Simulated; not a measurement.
A series of calculations on Al2O3

### Relaxation

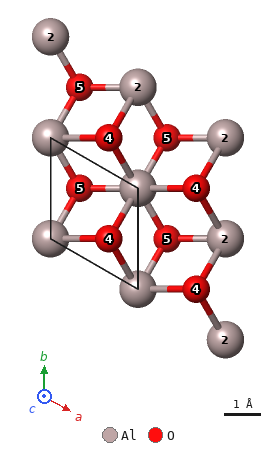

Solid Al$_{2}$O$_{3}$ (set up in P-6m2), before the relaxation. A ball-and-stick model of the cell of the calculation, repeated 2 × 2 × 1 with one cell outlined, seen along the c axis.

Method: DFT LDA, scalar-relativistic, plane waves, PAW.

Input
```yaml
crystal:
  lattice:
    - [2.8843249483, 0.0, 0.0]
    - [-1.4421624742, 2.497898678, 0.0]
    - [0.0, 0.0, 9.33675446]
  atoms:
    - { symbol: Al, position: [0.0, 0.0, 0.14999233] }
    - { symbol: Al, position: [0.0, 0.0, 0.85000767] }
    - { symbol: O, position: [0.33333333, 0.66666667, 0.22231692] }
    - { symbol: O, position: [0.66666667, 0.33333333, 0.0] }
    - { symbol: O, position: [0.33333333, 0.66666667, 0.77768308] }
basis:
  ecutwfc: 420
kpoints:
  mp_grid: { grid: [12, 12, 4] }
hamiltonian:
  xc: lda
scf:
  occupations: { method: gaussian, width: 0.02 }
output:
  forces: true
  stress: true
  eigenvalues: true
relax:
  adjacent_minimum: "off"
  f_tol: 0.005
  max_steps: 80
  cell: { stress_tol: 0.05 }
```

Command:
```bash
dft run input.yaml --threads 1 --pin off --max-ram 2560MiB --backend cpu --events-out ev --progress --plain --runs-dir out
```

> Predict the outcome.

The largest moves relative to the cell, 0.036 Å, are those of O3 and O5. O5 goes along +c. Largest moves by element: O 0.036 Å, Al 0.028 Å. The volume changes by −3.1 %, with a = b 2.884 → 2.838 Å (−1.6 %), c 9.337 → 9.340 Å (0.0 %). Near-neighbour distances that change, for instance: Al1–O4 2.176 → 2.138 Å, Al1–O3 1.797 → 1.769 Å. The space group stays P-6m2 (No. 187). Over 6 accepted moves (8 points after the start) the energy falls by 73.3 meV per cell of the calculation. The largest force component goes from 0.52 to 0.0013 eV/Å. Pressure: −6.97 GPa at the start and −0.03 GPa at the end. The SCF was repeated twice at an unchanged geometry on a basis and grid sized afresh for the cell, which shifted the energy by 6.6 meV per cell of the calculation at most.

History of the run:

| step | E − E(0), meV/atom | largest force component, eV/Å | pressure, GPa | volume, Å³/atom | note |
| --- | --- | --- | --- | --- | --- |
| 0 | 0.00 | 0.5249 | -6.97 | 13.454 |  |
| 1 | -11.05 | 0.3442 | -3.87 | 13.232 |  |
| 2 | -16.36 | 0.0755 | 0.46 | 12.962 |  |
| 3 | -16.20 | 0.0316 | 0.04 | 13.031 |  |
| 4 | -15.88 | 0.0222 | 0.00 | 13.099 |  |
| 5 | -15.96 | 0.0009 | 0.00 | 13.084 |  |
| 6 | -14.64 | 0.0019 | -0.18 | 13.084 | same geometry, new basis |
| 7 | -14.91 | 0.0011 | -0.01 | 13.031 |  |
| 8 | -14.66 | 0.0013 | -0.03 | 13.031 | same geometry, new basis |

The end point in the same view:

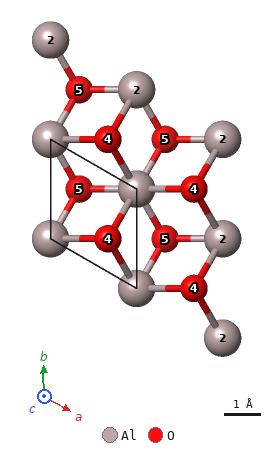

Limits of the set-up: without a dispersion correction the spacing of layers or molecules that only dispersion holds together is unreliable.

### Scan

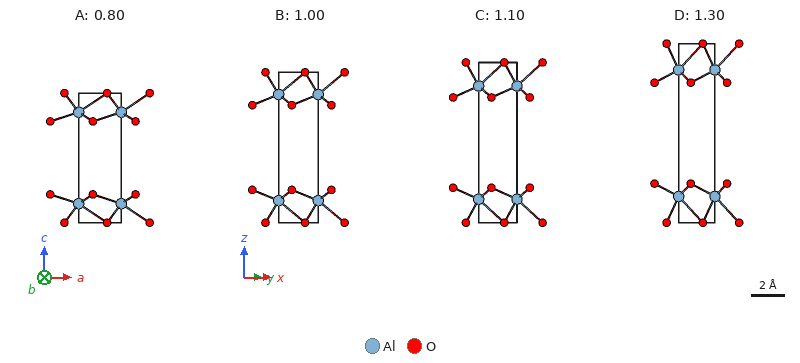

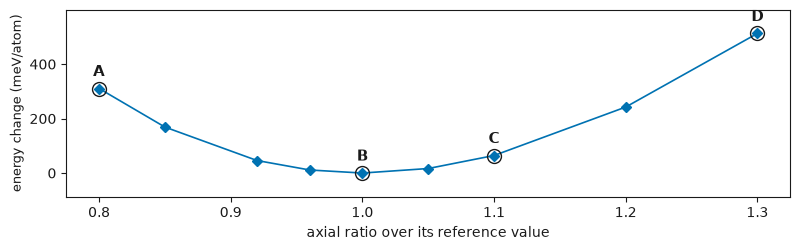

A scan of solid Al$_{2}$O$_{3}$ (P-6m2): the ratio of the cell's length along z to its lengths across, counted as 1 for the reference, is changed at fixed volume (a c/a path), with the atoms kept at their fractional coordinates. x, y and z are the Cartesian axes of the input. The lettered frames are marked on the plot. Style: ball-and-stick. Shown: the cell of the calculation, repeated 1 × 1 × 1 with one cell outlined, along the b axis.

Level of theory: DFT LDA, scalar-relativistic, plane waves, PAW. (plane-wave cutoff 420 eV; k-point mesh 12 × 12 × 4; occupations gaussian; smearing width 0.05 eV; no spin polarisation). Energies (free energies at the smearing named) are counted from the relaxed crystal.

### Read off the main features of the energy profile.

Of the computed points the lowest is at the relative ratio 1.00, 0 meV/atom. The distortion keeps the space group P-6m2. At the relative ratio 1.30 the cell of the drawing goes a 2.838 → 2.600 Å, b 2.838 → 2.600 Å, c 9.340 → 11.125 Å.

The computed points:

```
axial ratio over its reference value  energy change (meV/atom)
                                0.80                       311
                                0.85                       169
                                0.92                        46
                                0.96                        11
                                1.00                         0
                                1.05                        17
                                1.10                        64
                                1.20                       242
                                1.30                       513
```

Limits of the set-up: without a dispersion correction the spacing of layers or molecules that only dispersion holds together is unreliable.

### Scan

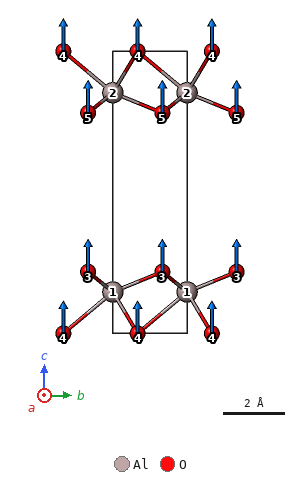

Energy scan for a crystal of Al₂O₃ (P-6m2), in which the whole O sublattice is shifted rigidly, along Cartesian [0 0 1], all else fixed. The picture shows the reference cell. The blue arrows give the direction of positive displacement. Style: ball-and-stick. Shown: the cell of the calculation, repeated 1 × 1 × 1 with one cell outlined, along the a axis.

Method: DFT LDA, scalar-relativistic, plane waves, PAW. (plane-wave cutoff 420 eV; k-point mesh 12 × 12 × 4; occupations gaussian; smearing width 0.05 eV; no spin polarisation). Energies (free energies at the smearing named) are counted from the relaxed crystal.

```xyz
5
Lattice="2.8381 0.0000 0.0000 -1.4191 2.4579 0.0000 0.0000 0.0000 9.3399" Properties=species:S:1:pos:R:3 pbc="T T T"
Al    0.0000    0.0000    1.3726
Al    0.0000    0.0000    7.9673
O     0.0000    1.6386    2.0401
O     1.4191    0.8193    0.0000
O     0.0000    1.6386    7.2999
```

Q: Predict the energy profile (the displacement: −0.3000, −0.2250, −0.1500, −0.0750, 0.0000, 0.0375, 0.0750, 0.1125, 0.1500, 0.1875, 0.2250, 0.2625, 0.3000 Å).

A:
```csv
displacement (Å),ΔE (meV/cell)
−0.3000,1681
−0.2250,967
−0.1500,436
−0.0750,110
0.0000,0
0.0375,28
0.0750,110
0.1125,246
0.1500,436
0.1875,677
0.2250,967
0.2625,1303
0.3000,1681
```

Points that are alike by symmetry were computed once.

Of the computed points the lowest is at the displacement 0.00 Å, 0 meV/cell. A fit over the points gives a curvature at zero of about 39 eV/Å² per cell. The well is symmetric. At the highest point the shortest interatomic distance is 1.68 Å, against 1.77 Å in the reference. The distortion takes the space group from P-6m2 to P3m1.

Limits of the set-up: without a dispersion correction the spacing of layers or molecules that only dispersion holds together is unreliable.

Wall times with 5 atoms in the input, where recorded: LDA single point (18 runs), 5.6 to 10 s each; LDA cell relaxation, 54 s. They ran on one thread of Intel Xeon Platinum 8259CL (Skylake/Cascade Lake). The times give a sense of scale, and aren't a controlled comparison. The hosts were shared, so the times are rough. The program was a development build.
